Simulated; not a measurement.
## A series of single points on WN₂

System: WN₂ (3 atoms in the cell).
Method: DFT PBE, scalar-relativistic, plane waves, PAW, no spin polarisation.

The 5 runs differ only in the geometry, by a strain of the cell at fixed fractional positions. Against run 3, the strain is εxx = −0.44 η, εyy = −0.44 η and εzz = η. The structure derives from a Materials Project entry.

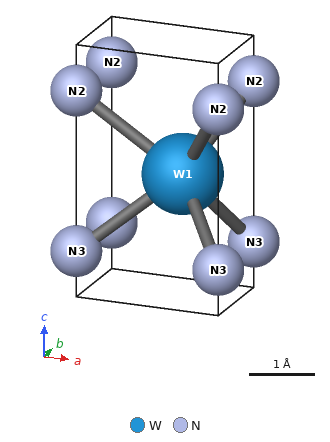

Figure 1. The structure of run 3 (ball-and-stick view of the cell of the calculation, seen slightly off an axis; atoms are numbered from 1 in the order of the input).

## Input of run 3
```yaml
crystal:
  lattice:
    - [2.9252609854, 0.0, 0.0]
    - [-1.4626304927, 2.533350326, 0.0]
    - [0.0, 0.0, 3.9752]
  atoms:
    - { symbol: W, position: [0.6666666667, 0.3333333333, 0.5] }
    - { symbol: "N", position: [1.0, 0.0, 0.8182524167] }
    - { symbol: "N", position: [1.0, 0.0, 0.1817475833] }
basis:
  ecutwfc: 520.0
kpoints:
  mp_grid: { grid: [12, 12, 8] }
hamiltonian:
  xc: pbe
scf:
  occupations: { method: gaussian, width: 0.05 }
output:
  forces: true
  stress: true
  eigenvalues: true
```

Command:
```bash
dft run input.yaml --threads 1 --pin off --max-ram 2048MiB --backend cpu --events-out ev --progress --plain --runs-dir out
```

Run 2 differs from it as follows:
```diff
-    - [2.9252609854, 0.0, 0.0]
-    - [-1.4626304927, 2.533350326, 0.0]
-    - [0.0, 0.0, 3.9752]
+    - [3.0072, 0.0, 0.0]
+    - [-1.5036, 2.6043115943, 0.0]
+    - [0.0, 0.0, 3.7248]
```

## Results, with one run withheld

```csv
run,strain parameter η (%),"free energy per atom, from the lowest run given (meV)",pressure (GPa),gap on the mesh (eV)
1,−9.4490,215.43,14.17,0.20
2,−6.3003,?,?,?
3,0.0000,0.00,−6.64,0.92
4,3.1500,51.72,−9.91,0.53
5,6.2986,154.34,−11.60,0.15
```

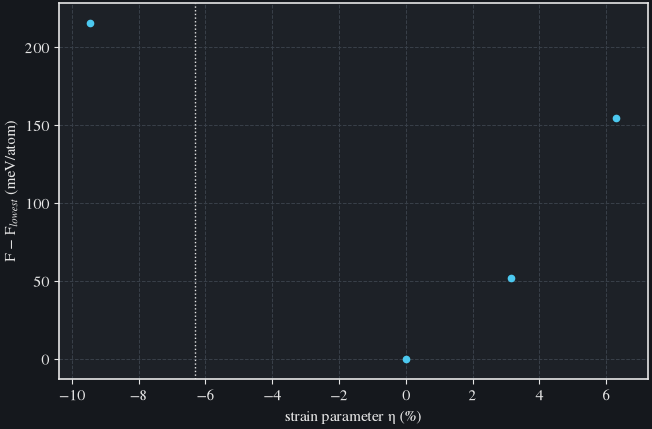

Figure 2. Free energy per atom of the runs given; the dotted line marks run 2.

Fit the runs given and predict run 2.

A quadratic polynomial in the coordinate, fitted to the 4 runs given, misses them by at most 2.69 meV per atom. With x = η + 0.0001, it reads F = 1.7913 + 5.5985 x + 2.9834 x² (meV per atom). At run 2 it gives 84.94 meV per atom, and the run itself gives 74.12. The fit has its minimum at η = −0.9384 %. So low a polynomial doesn't follow these energies more closely. The gap on the mesh lies between 0.15 eV (run 5) and 0.92 eV (run 3); run 2 has 0.62 eV. These are gaps of this functional on this mesh, which can miss the band edges; they aren't the measured gap.

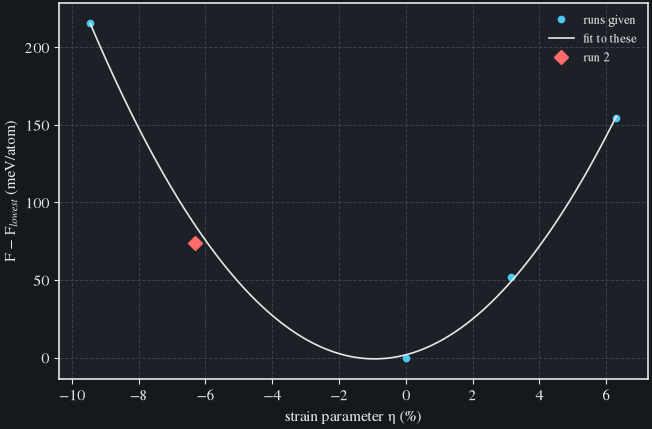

Figure 3. The fit and the withheld run.

## Output, shortened to warnings, some set-up lines, iterations and results (run 2)
```
Basis set: ecut = 520 eV, 793 PW (Γ), exchange–correlation on 48×48×60 points (8 copies of the dense FFT grid, shifted against one another)
Symmetry: 12 space group operations
k-points: 95 of 1152 (time reversal used)
Initial density: superposition of atomic densities (neutral atoms: chi_scale 0, normalization atom), corrected by the library's trained network
[...]
SCF iter   1: F=—  HF=-11153.381437 eV  |F-HF|=—  |Δ(HF+E_count)|=         —  Δρ=1.15e-2  dr2=1.97e-2  ethr=1.77e-3  ⟨swp⟩=6.1  Hψ=8115  notcnv=0
SCF iter   2: F=—  HF=-11153.381253 eV  |F-HF|=—  |Δ(HF+E_count)|=   1.84e-4  Δρ=5.63e-3  dr2=3.71e-3  ethr=8.22e-5  ⟨swp⟩=1.5  Hψ=2348  notcnv=0
SCF iter   3: F=—  HF=-11153.382090 eV  |F-HF|=—  |Δ(HF+E_count)|=   8.36e-4  Δρ=5.94e-4  dr2=6.30e-5  ethr=1.54e-5  ⟨swp⟩=1.2  Hψ=1616  notcnv=0
SCF iter   4: F=—  HF=-11153.382110 eV  |F-HF|=—  |Δ(HF+E_count)|=   2.02e-5  Δρ=1.11e-4  dr2=1.43e-6  ethr=2.62e-7  ⟨swp⟩=2.0  Hψ=2185  notcnv=0
SCF iter   5: F=—  HF=-11153.382110 eV  |F-HF|=—  |Δ(HF+E_count)|=   6.78e-7  Δρ=3.81e-5  dr2=1.13e-7  ethr=5.97e-9  ⟨swp⟩=2.1  Hψ=2532  notcnv=0
SCF iter   6: F=-11153.382110 eV  HF=-11153.382110 eV  |F-HF|=8.24e-10  |Δ(HF+E_count)|=   8.77e-8  Δρ=6.68e-6  dr2=5.25e-9  ethr=4.17e-10  ⟨swp⟩=5.8  Hψ=6681  notcnv=0
SCF 1 converged in 6 iterations: F = -11153.382110 eV  dr2 = 5.25e-9
SCF converged after 6 iterations
Free energy (F): -11153.382110 eV
Harris-Foulkes:  -11153.382110 eV  (|F-HF|=8.24e-10)
Internal energy: -11153.382110 eV  (E = F + TS)
E sigma→0 (E₀):  -11153.382110 eV
Fermi energy:    17.744369 eV
--- Per-component energies (eV) ---
  E_band       = -93.435273
  E_kinetic    = 716.182611
  E_local      = -1074.362028  (includes V_loc(G=0)·N_el)
  E_nonlocal   = 90.998102
  E_hartree    = 364.456714
  E_xc         = -387.235305
  E_vxc        = -391.794086  (∫ρ·V_xc dr)
  E_paw        = -8817.120265  (= ΣΔE_a)
  E_vpaw       = -163.372193  (= ΣTr[D̂ρ^β])
  E_aug_tail   = -0.000002  (compensation charges beyond the density's cutoff)
  E_ewald      = -2046.301936
  E_smearing   = -0.000000  (= −TS)
  E_closure    = 0.000000  (closes the sum)
  Σ components = -11153.382110   (vs F -11153.382110, Δ=0.00e0)
--- Forces (eV/Å), atoms counted from 1 ---
  atom   1  W     -0.00000000     0.00000000    -0.00000000
  atom   2  N     -0.00000000     0.00000000    -1.52952676
  atom   3  N     -0.00000000     0.00000000     1.52952676
  max |Σ_I F_I| component: 1.55e-15 eV/Å
--- Stress (GPa, compression-positive) ---
      -12.549212      -0.000000      -0.000000
        0.000000     -12.549212      -0.000000
       -0.000000      -0.000000      40.641475
  P = ⅓ Tr σ = 5.1810 GPa (51.810 kbar)
```

Notes: Spin–orbit coupling is left out, which matters for W.

Cost: 5 timed runs behind this (PBE single point; inputs of 3 atoms) needed 2.3 to 2.5 s of wall time each (median 2.4 s), on one thread of Intel Xeon 6975P-C (Granite Rapids). The hosts were shared, so the times are rough. The program was a development build.
